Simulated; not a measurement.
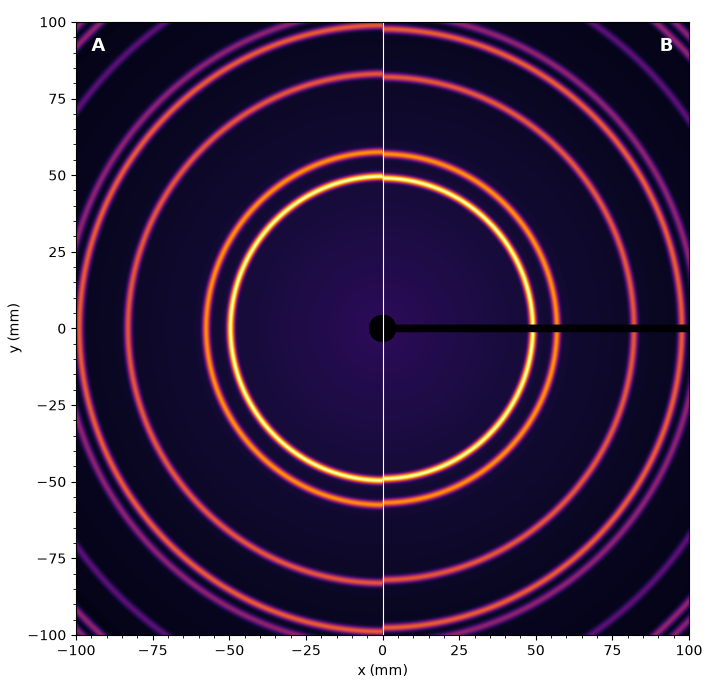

Simulated X-ray powder rings on a flat area detector normal to the beam: λ = 0.4133 Å, sample-to-detector distance 250 mm, axes in mm from the beam centre, for a fine-grained powder without texture. Kinematic intensities with B = 0.3 Å² for all atoms, without absorption; brightness goes as intensity to the power 0.4, clipped at the top. Reflections closer than the ring width show as one ring. The left and right halves show two different samples, each scaled to its strongest ring.

Both are Cu in Fm-3m, with cells of different size. Origins: A, the end point of a relaxation with DFT, revPBE, plane waves (420 eV) with PAW, scalar-relativistic; B, the input geometry of an electronic-structure calculation (not necessarily at equilibrium).

> Which half has the larger cell, and by how much?

Half B: the volume of B is 3.5 % larger than that of A, and a larger cell draws the rings inwards on average.
A: a = 3.660 Å, b = 3.660 Å, c = 3.660 Å, α = 90.00°, β = 90.00°, γ = 90.00°; 111 at 49.6 mm (d = 2.11 Å), 200 at 57.6 mm (d = 1.830 Å), 220 at 83.1 mm (d = 1.294 Å).
B: a = 3.702 Å, b = 3.702 Å, c = 3.702 Å, α = 90.00°, β = 90.00°, γ = 90.00°; 111 at 49.0 mm (d = 2.14 Å), 200 at 56.9 mm (d = 1.851 Å), 220 at 82.0 mm (d = 1.309 Å).

Of two timed runs behind this, the shorter took 4.5 s of wall time and the longer 6.4 s, on 1 to 4 threads (processor not recorded). Of these: revPBE relaxation, 4.5 s on 4 threads. The program was a development build.
